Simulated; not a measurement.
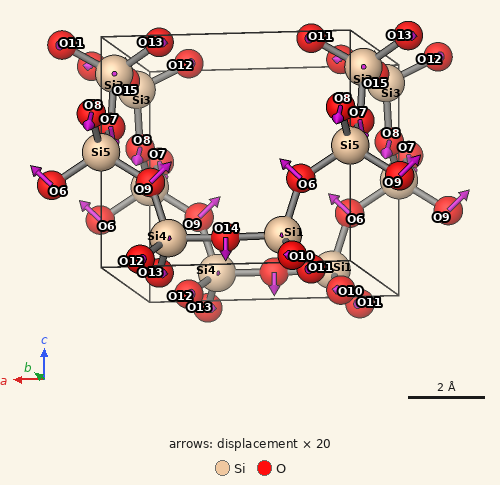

This is a relaxation of crystalline SiO2 (set up in P-4m2). The starting structure is drawn; purple arrows show the displacements (the part carried along by the change of the cell is left out), 20 times their true length.

Style: ball-and-stick. Shown: the cell of the calculation, from a free direction.

Case: volume × 0.91, shape and atoms relaxed.

The calculation used DFT r2SCAN, scalar-relativistic, plane waves, PAW. Settings: plane-wave cutoff 500 eV; k-point mesh 4 × 4 × 4; occupations gaussian; smearing width 0.02 eV; no spin polarisation; cell relaxed at fixed volume; force threshold 0.01 eV/Å; at most 30 steps.

### Atoms of which element are displaced furthest, and by how much?

Oxygen: up to 0.040 Å, against 0.005 Å for silicon.

### What did the optimiser do to the structure, and how much energy did it gain?

The largest moves relative to the cell, 0.040 Å, are those of O6, O7, O8 and O9. O8 goes along [0 1 −1]. Largest moves by element: O 0.040 Å, Si 0.005 Å. The drawn cell changes at constant volume: a = b 6.726 → 6.755 Å (+0.4 %), c 6.169 → 6.116 Å (−0.9 %). Near-neighbour distances that change, for instance: Si1–O10 1.586 → 1.595 Å, Si1–O6 1.578 → 1.586 Å. Bond angles that change, for instance: O6–Si5–O9 115.1° → 118.6°, Si2–O7–Si5 140.3° → 137.7°, Si2–O15–Si3 178.4° → 176.1°. The space group stays P-4m2 (No. 115). Over 4 accepted moves (5 points after the start) the energy falls by 3.4 meV per atom. The largest force component goes from 0.34 to 0.0079 eV/Å. Pressure: 11.12 GPa at the start and 9.23 GPa at the end. At 1 point the geometry stayed and the basis and grid were re-selected for the new cell (energy shift of less than 0.05 meV per atom at most each time).

Run time: the r2SCAN fixed-volume relaxation behind this (15 atoms in its input) took 59 s of wall time on 4 threads of virtual AMD Turin (Zen 5), with a peak memory of 1.2 GiB. The command was `dft run input.yaml --threads 4 --pin off --max-ram 10240MiB --backend cpu --events-out ev --progress --plain --runs-dir out`. The host was shared, and the program was a development build.
